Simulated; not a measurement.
**What a change does: geometry relaxation on PtH**

System: PtH (P6₃/mmc, 4 atoms in the cell).
Method of run 1: DFT PBE, scalar-relativistic, plane waves, PAW, no spin polarisation.

The structure derives from a Materials Project entry. Text and figures count atoms from 1; the logs count them from 0 in places.

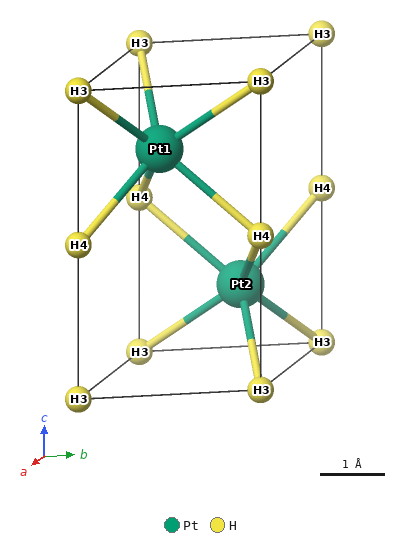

The input geometry (ball-and-stick view of the cell of the calculation, seen slightly off an axis; atoms are numbered from 1 in the order of the input).

## Input, run 1
```yaml
crystal:
  lattice:
    - [2.9137314934, 0.0, 0.0]
    - [-1.4568657467, 2.5233654931, 0.0]
    - [0.0, 0.0, 5.0342312465]
  atoms:
    - { symbol: Pt, position: [0.6666666667, 0.3333333333, 0.75] }
    - { symbol: Pt, position: [0.3333333333, 0.6666666667, 0.25] }
    - { symbol: H, position: [0.0, 0.0, 0.0] }
    - { symbol: H, position: [1.0, 1.0, 0.5] }
basis:
  ecutwfc: 420
kpoints:
  mp_grid: { grid: [12, 12, 8] }
hamiltonian:
  xc: pbe
scf:
  occupations: { method: gaussian, width: 0.1 }
output:
  forces: true
  stress: true
  eigenvalues: true
relax:
  adjacent_minimum: "off"
  f_tol: 0.025
  max_steps: 70
  cell: { stress_tol: 0.12 }
```

Command:
```bash
dft run input.yaml --threads 2 --pin off --max-ram 5120MiB --backend cpu --events-out ev --progress --plain --runs-dir out
```

Hardware: 2 threads of Arm Neoverse V1, 24 GiB of memory available, shared host.

## Output, shortened to warnings, some set-up lines, iterations and results (run 1)
```
Basis set: ecut = 420 eV, 713 PW (Γ), exchange–correlation on 40×40×72 points (8 copies of the dense FFT grid, shifted against one another)
Symmetry: 24 space group operations
k-points: 95 of 1152
Initial density: superposition of atomic densities (neutral atoms: chi_scale 0, normalization atom), corrected by the library's trained network
[...]
SCF iter   1: F=—  HF=-25076.773001 eV  |F-HF|=—  |Δ(HF+E_count)|=         —  Δρ=5.45e-3  dr2=9.12e-3  ethr=1.77e-3  ⟨swp⟩=4.8  Hψ=8102  notcnv=0
SCF iter   2: F=—  HF=-25076.775020 eV  |F-HF|=—  |Δ(HF+E_count)|=   2.02e-3  Δρ=2.81e-3  dr2=2.20e-3  ethr=2.40e-5  ⟨swp⟩=2.3  Hψ=3817  notcnv=0
SCF iter   3: F=—  HF=-25076.775355 eV  |F-HF|=—  |Δ(HF+E_count)|=   3.35e-4  Δρ=5.36e-4  dr2=5.45e-5  ethr=5.79e-6  ⟨swp⟩=2.0  Hψ=3083  notcnv=0
SCF iter   4: F=—  HF=-25076.775356 eV  |F-HF|=—  |Δ(HF+E_count)|=   1.12e-6  Δρ=8.77e-5  dr2=2.36e-6  ethr=1.43e-7  ⟨swp⟩=2.0  Hψ=3607  notcnv=0
SCF iter   5: F=—  HF=-25076.775356 eV  |F-HF|=—  |Δ(HF+E_count)|=   1.40e-7  Δρ=2.05e-5  dr2=1.17e-7  ethr=6.22e-9  ⟨swp⟩=2.1  Hψ=3157  notcnv=0
[... 23 lines ...]
SCF iter   5: F=-25076.775912 eV  HF=-25076.775912 eV  |F-HF|=7.28e-12  |Δ(HF+E_count)|=  1.09e-11  Δρ=3.02e-8  dr2=1.30e-13  ethr=1.00e-12  ⟨swp⟩=1.0  Hψ=2185  notcnv=0
SCF iter   6: F=-25076.775912 eV  HF=-25076.775912 eV  |F-HF|=1.46e-11  |Δ(HF+E_count)|=    0.00e0  Δρ=5.86e-9  dr2=3.95e-15  ethr=1.00e-12  ⟨swp⟩=1.0  Hψ=2185  notcnv=0
SCF iter   7: F=-25076.775912 eV  HF=-25076.775912 eV  |F-HF|=3.64e-12  |Δ(HF+E_count)|=  1.09e-11  Δρ=9.77e-10  dr2=1.54e-16  ethr=1.00e-12  ⟨swp⟩=1.0  Hψ=4750  notcnv=0
SCF 4 converged in 7 iterations: F = -25076.775912 eV  dr2 = 1.54e-16
relax step   4: F+E_penalty+E_count = -25076.77591219 eV  Δ(F+E_penalty+E_count) = +2.990e-5 eV  max|allowed force component| = 1.619e-17 eV/Å  Δτ_max = 0.0000 Å  P = -0.030 …
basis re-selected at this cell: Δ(F+E_penalty+E_count) = +2.990e-5 eV, ΔP = +0.000 GPa vs the last step (what re-selecting the basis moved, of the pressure what is left beyond the Pulay correction that the steps carried, after the strain that the cell walked since its last selection, with what the …
SCF converged after 7 iterations
Free energy (F): -25076.775912 eV
Harris-Foulkes:  -25076.775912 eV  (|F-HF|=3.64e-12)
Internal energy: -25076.771582 eV  (E = F + TS)
E sigma→0 (E₀):  -25076.773747 eV
Entropy (-TS):   -0.004330 eV (-1.083 meV/atom)
Fermi energy:    19.830997 eV
--- Per-component energies (eV) ---
  E_band       = -356.664688
  E_kinetic    = 1302.176270
  E_local      = -3321.597855  (includes V_loc(G=0)·N_el)
  E_nonlocal   = 404.752327
  E_hartree    = 1232.015729
  E_xc         = -540.740960
  E_vxc        = -628.016701  (∫ρ·V_xc dr)
  E_paw        = -18909.514470  (= ΣΔE_a)
  E_vpaw       = -578.008916  (= ΣTr[D̂ρ^β])
  E_aug_tail   = -0.001269  (compensation charges beyond the density's cutoff)
  E_ewald      = -5243.861353
  E_smearing   = -0.004330  (= −TS)
  E_closure    = 0.000000  (closes the sum)
  Σ components = -25076.775912   (vs F -25076.775912, Δ=0.00e0)
--- Forces (eV/Å), atoms counted from 1 ---
  atom   1  Pt    -0.00000000     0.00000000     0.00000000
  atom   2  Pt     0.00000000     0.00000000     0.00000000
  atom   3  H     -0.00000000     0.00000000     0.00000000
  atom   4  H     -0.00000000     0.00000000     0.00000000
  max |Σ_I F_I| component: 9.25e-18 eV/Å
--- Stress (GPa, compression-positive) ---
       -0.027132      -0.000000      -0.000000
        0.000000      -0.027132      -0.000000
       -0.000000      -0.000000      -0.036273
  P = ⅓ Tr σ = -0.0302 GPa (-0.302 kbar)
--- Relaxed structure (3 steps of the walk, 3 accepted, 1 SCFs on fresh bases) ---
  F+E_penalty+E_count = -25076.77591219 eV   max|allowed force component| = 1.619e-17 eV/Å   (the final SCF, on the basis selected at the relaxed cell)
  cell:  # Å, volume = 36.9756 Å³
    - [2.9050644663993297, 0.0, 0.0]
    - [-1.4525322331996648, 2.5158596275333043, 0.0]
    - [0.0, 0.0, 5.059095478385191]
  atoms:
    - { symbol: Pt, position: [0.666666666666667, 0.33333333333333337, 0.75] }
    - { symbol: Pt, position: [0.33333333333333337, 0.6666666666666669, 0.25] }
[...]
```

The input of run 2 differs as follows (lines with − go, lines with + come):
```diff
+  hubbard: { sites: [{ species: Pt, l: d, u_eff: 6.0 }], double_counting: fll }
```

What does this change do to the results?

The total energies belong to different models, so their difference says nothing on which is more stable or more accurate. The volume per atom goes from 9.24 to 9.29 Å³. The SCF takes 22 iterations over all geometry steps against 25. On the same kind of shared host run 2 took about 1.8 times as long. The two runs start from different initial densities, which also moves the count.

## Output, shortened to warnings, some set-up lines, iterations and results (run 2)
```
Basis set: ecut = 420 eV, 713 PW (Γ), exchange–correlation on 40×40×72 points (8 copies of the dense FFT grid, shifted against one another)
Symmetry: 24 space group operations
k-points: 95 of 1152
Initial density: superposition of atomic densities (chi_scale 0.1, normalization cell, long waves of neutral atoms under a Hubbard term (reshape's long-wave potential 0.00 eV rms, cloud 1.67 Å wide))
[...]
SCF iter   1: F=—  HF=-25072.385223 eV  |F-HF|=—  |Δ(HF+E_count)|=         —  Δρ=2.88e-2  dr2=3.53e-1  ethr=9.29e-4  ⟨swp⟩=1.0  Hψ=10953  notcnv=0
SCF iter   2: F=—  HF=-25072.340453 eV  |F-HF|=—  |Δ(HF+E_count)|=   4.48e-2  Δρ=1.35e-2  dr2=6.50e-2  ethr=9.29e-4  ⟨swp⟩=2.9  Hψ=3410  notcnv=0
SCF iter   3: F=—  HF=-25072.345964 eV  |F-HF|=—  |Δ(HF+E_count)|=   5.51e-3  Δρ=2.01e-3  dr2=7.77e-4  ethr=1.71e-4  ⟨swp⟩=2.3  Hψ=3628  notcnv=0
SCF iter   4: F=—  HF=-25072.346926 eV  |F-HF|=—  |Δ(HF+E_count)|=   9.62e-4  Δρ=3.76e-4  dr2=4.71e-5  ethr=2.05e-6  ⟨swp⟩=2.0  Hψ=3206  notcnv=0
SCF iter   5: F=—  HF=-25072.346923 eV  |F-HF|=—  |Δ(HF+E_count)|=   2.97e-6  Δρ=2.32e-5  dr2=6.09e-8  ethr=2.63e-10  ⟨swp⟩=4.7  Hψ=11302  notcnv=0
[... 22 lines ...]
SCF iter   2: F=—  HF=-25072.352720 eV  |F-HF|=—  |Δ(HF+E_count)|=   2.52e-7  Δρ=2.78e-5  dr2=4.51e-8  ethr=4.12e-10  ⟨swp⟩=1.6  Hψ=2785  notcnv=0
SCF iter   3: F=—  HF=-25072.352720 eV  |F-HF|=—  |Δ(HF+E_count)|=   1.17e-7  Δρ=2.55e-6  dr2=1.30e-9  ethr=1.19e-10  ⟨swp⟩=2.1  Hψ=3362  notcnv=0
SCF iter   4: F=-25072.352720 eV  HF=-25072.352720 eV  |F-HF|=3.64e-12  |Δ(HF+E_count)|=  4.58e-10  Δρ=3.81e-7  dr2=4.97e-11  ethr=1.00e-12  ⟨swp⟩=4.1  Hψ=7641  notcnv=0
SCF 5 converged in 4 iterations: F = -25072.352720 eV  dr2 = 4.97e-11
relax step   5: F+E_penalty+E_count = -25072.35271975 eV  Δ(F+E_penalty+E_count) = -1.529e-4 eV  max|allowed force component| = 3.585e-17 eV/Å  Δτ_max = 0.0000 Å  P = +0.016 …
basis re-selected at this cell: Δ(F+E_penalty+E_count) = -1.529e-4 eV, ΔP = -0.002 GPa vs the last step (what re-selecting the basis moved, of the pressure what is left beyond the Pulay correction that the steps carried, after the strain that the cell walked since its last selection, with what the …
SCF converged after 4 iterations
Free energy (F): -25072.352720 eV
Harris-Foulkes:  -25072.352720 eV  (|F-HF|=3.64e-12)
Internal energy: -25072.348799 eV  (E = F + TS)
E sigma→0 (E₀):  -25072.350759 eV
Entropy (-TS):   -0.003921 eV (-0.980 meV/atom)
Fermi energy:    18.310299 eV
--- Per-component energies (eV) ---
  E_band       = -389.150206
  E_kinetic    = 1309.085152
  E_local      = -3357.990230  (includes V_loc(G=0)·N_el)
  E_nonlocal   = 408.331849
  E_hartree    = 1253.994687
  E_xc         = -541.154055
  E_vxc        = -628.520075  (∫ρ·V_xc dr)
  E_hubbard    = 3.905574  (on-site DFT+U / exact-exchange correction)
  E_vhub       = -47.978207  (the Hubbard potential's part of the band-sum identity)
  E_paw        = -18911.379877  (= ΣΔE_a)
  E_vpaw       = -580.066785  (= ΣTr[D̂ρ^β])
  E_aug_tail   = -0.001288  (compensation charges beyond the density's cutoff)
  E_ewald      = -5237.140611
  E_smearing   = -0.003921  (= −TS)
  E_closure    = 0.000000  (closes the sum)
  Σ components = -25072.352720   (vs F -25072.352720, Δ=0.00e0)
--- Forces (eV/Å), atoms counted from 1 ---
  atom   1  Pt    -0.00000000    -0.00000000     0.00000000
  atom   2  Pt     0.00000000     0.00000000     0.00000000
  atom   3  H      0.00000000     0.00000000     0.00000000
  atom   4  H      0.00000000    -0.00000000    -0.00000000
  max |Σ_I F_I| component: 4.63e-18 eV/Å
--- Stress (GPa, compression-positive) ---
        0.009644       0.000000      -0.000000
        0.000000       0.009644      -0.000000
       -0.000000      -0.000000       0.027725
  P = ⅓ Tr σ = 0.0157 GPa (0.157 kbar)
Occupation matrices written to [file]
--- Relaxed structure (4 steps of the walk, 4 accepted, 1 SCFs on fresh bases) ---
  F+E_penalty+E_count = -25072.35271975 eV   max|allowed force component| = 3.585e-17 eV/Å   (the final SCF, on the basis selected at the relaxed cell)
  cell:  # Å, volume = 37.1597 Å³
    - [2.9409592627454613, 0.0, 0.0]
    - [-1.4704796313727306, 2.5469454330327235, 0.0]
    - [0.0, 0.0, 4.960933601923266]
  atoms:
[...]
```

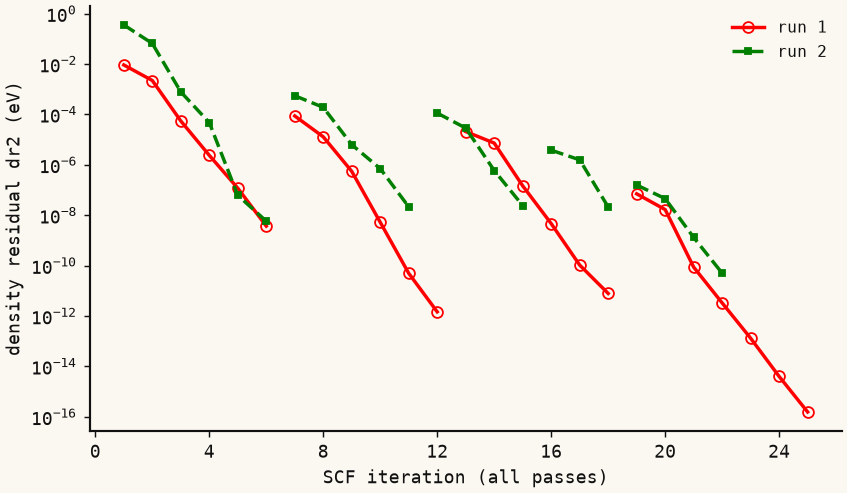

Convergence of the two runs: density residual dr2 against the SCF iteration. A break in a curve parts two SCF passes. Run 1 takes 25 iterations in all, and run 2 takes 22.

## The two runs side by side

| quantity | run 1 | run 2 |
| --- | --- | --- |
| outcome | converged | converged |
| free energy per atom (eV) | −6269.1940 | −6268.0882 |
| energy per atom, smearing taken to zero (eV) | −6269.1934 | −6268.0877 |
| gap on the mesh (eV) | 0.00 | 0.00 |
| pressure (GPa) | −0.03 | 0.02 |
| volume per atom (Å³) | 9.24 | 9.29 |
| largest force (eV/Å) | 0.000 | 0.000 |
| SCF iterations | 25 | 22 |
| irreducible k-points | 95 | 95 |
| wall time (shared host) | 8.5 s | 15 s |

For both runs: Spin–orbit coupling is left out, which matters for Pt.
